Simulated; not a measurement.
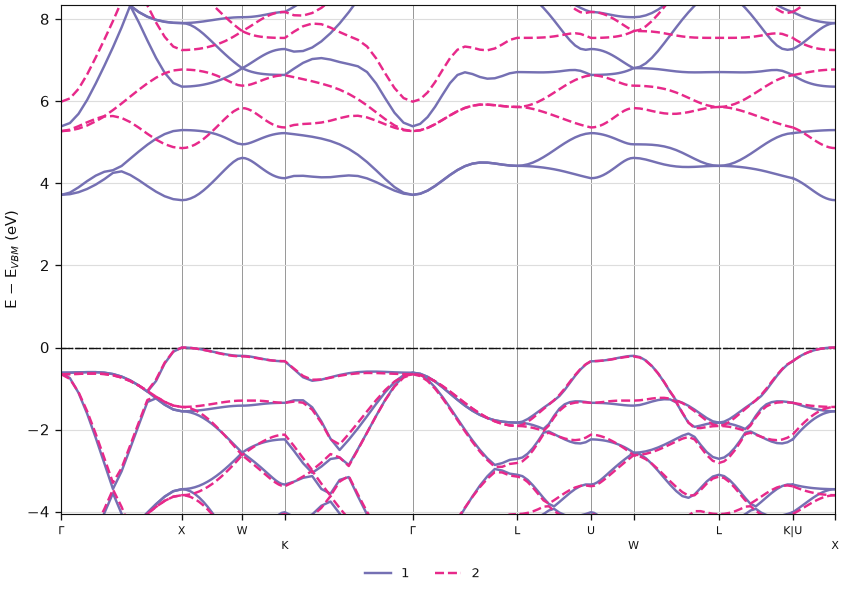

Band structures of fluorite-type HfO$_{2}$, space group Fm-3m (No. 225), 3 atoms in the primitive cell (cubic a = 5.115 Å), by two methods on the same cell. Each is counted from its own valence-band top.

> Which curve is which? The methods: r2SCAN+U (3.5 eV), PBEsol.

1 is PBEsol; 2 is r2SCAN+U (3.5 eV). PBEsol gives a gap of 3.59 eV along the path and r2SCAN+U (3.5 eV) gives a gap of 4.86 eV along the path.

Settings. PBEsol: built-in PAW, no spin polarisation, no spin-orbit coupling, 9×9×9 k mesh, 420 eV cutoff, Fermi-Dirac smearing of 0.05 eV. r2SCAN+U (3.5 eV): Hf d U = 3.5 eV, built-in PAW, no spin polarisation, no spin-orbit coupling, 9×9×9 k mesh, 500 eV cutoff, Fermi-Dirac smearing of 0.05 eV.

The cell is at −10 GPa in PBEsol and −3 GPa in r2SCAN+U (3.5 eV). Spin-orbit coupling is left out, which matters for Hf. The PAW data sets were made with another functional. The usual form of HfO2 is monoclinic (baddeleyite). LDA, GGA and most meta-GGA functionals understate gaps.

Wall times with 3 atoms in the input: PBEsol band structure, 2.5 s on 2 threads of Arm Neoverse V1; r2SCAN+U band structure, 7.7 s on 2 threads of AMD EPYC 7B13 (Zen 3). The times give a sense of scale, and aren't a controlled comparison. The hosts were shared, so the times are rough. The program was a development build.
